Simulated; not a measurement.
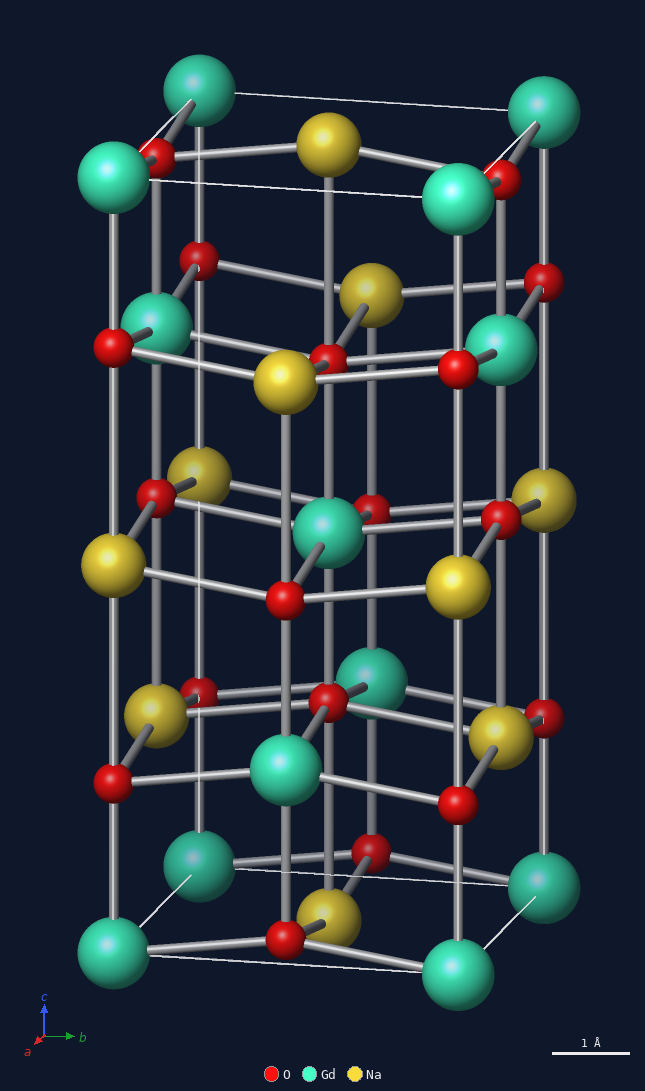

The figure gives a ball-and-stick picture of the atoms, viewed slightly off an axis. The edges of the conventional unit cell are marked.

Cell: a = 4.63 Å, b = 4.63 Å, c = 10.45 Å, α = 90.00°, β = 90.00°, γ = 90.00°.

Bonds shown: Gd–O up to 2.88 Å, Na–O up to 2.95 Å (cut-off distances).

The composition is NaGdO$_{2}$.

Q: To which lattice type does it belong?

A: Body-centred tetragonal.

Q: Name the space group.

A: I4_1/amd (No. 141), with O on 8e, Gd on 4a and Na on 4b.

Note that this is a structure as deposited in the Crystallography Open Database, scaled to 98.1 % of the listed volume, and that it hasn't been relaxed. The program was used for an electronic-structure calculation on it.

At this level of theory the cell isn't at rest (compressed, at 5 GPa), so its distances can differ from those at equilibrium, the more so the softer the solid.

Time and hardware: the run behind this (8 atoms in its input) needed 2.7 min on one thread (processor not recorded). The program was a development build.
